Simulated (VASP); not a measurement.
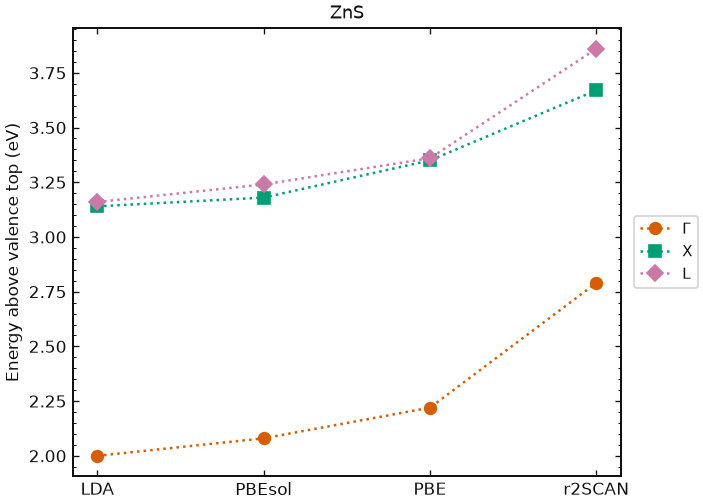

Lowest conduction level at each named k point, counted from the valence-band top at Γ, by several methods on one cell of zincblende ZnS, space group F-43m, 2 atoms in the primitive cell; cubic a = 5.361 Å. All runs are without spin-orbit coupling and carry no moments. The cell is at 4 GPa in PBE.

Question: Does r2SCAN shift these levels rigidly from PBE?

Answer: The shifts are +0.57 eV at Γ, +0.32 eV at X and +0.50 eV at L: a spread of 0.25 eV on a mean of 0.46 eV, so one shift doesn't describe them.

Question: How do the methods rank at Γ?

Answer: From low to high: LDA 2.00, PBEsol 2.08, PBE 2.22, r2SCAN 2.79 eV.

Question: Do the methods agree on which of these conduction levels is lowest?

Answer: Yes: all put it at Γ.

| method | program | Γ (eV) | X (eV) | L (eV) |
| --- | --- | --- | --- | --- |
| LDA | VASP | 2.00 | 3.14 | 3.16 |
| PBEsol | VASP | 2.08 | 3.18 | 3.24 |
| PBE | VASP | 2.22 | 3.35 | 3.36 |
| r2SCAN | VASP | 2.79 | 3.67 | 3.86 |

Settings. LDA: VASP PAW LDA potentials, release 64 (Zn, S), 10×10×10 k mesh, 520 eV cutoff, Gaussian smearing of 0.03 eV (VASP 6.6.1). PBEsol: VASP PAW PBE potentials, release 64 (Zn, S), 10×10×10 k mesh, 600 eV cutoff, Gaussian smearing of 0.03 eV (VASP). PBE: VASP PAW PBE potentials, release 64 (Zn, S), 10×10×10 k mesh, 520 eV cutoff, Gaussian smearing of 0.03 eV (VASP). r2SCAN: VASP PAW PBE potentials, release 64 (Zn, S), 10×10×10 k mesh, 520 eV cutoff, Gaussian smearing of 0.03 eV (VASP 6.6.1).

LDA, GGA and most meta-GGA functionals understate gaps. LDA, PBE and r2SCAN: the cell was derived from a database entry in an earlier step, so it needn't be the measured one. PBEsol and r2SCAN: the PAW data sets were made with another functional.

Wall times with 2 atoms in the input: LDA band structure, 32 s; PBE band structure, 34 s; PBEsol cell relaxation, 35 s; r2SCAN band structure, 2.3 min. They ran on one MPI rank of AMD EPYC 9R14 (Zen 4) or Intel Xeon 6975P-C (Granite Rapids). Launch command: `mpirun -np 1 vasp_std > vasp.out`. The times give a sense of scale, and aren't a controlled comparison. The hosts were shared with other jobs.
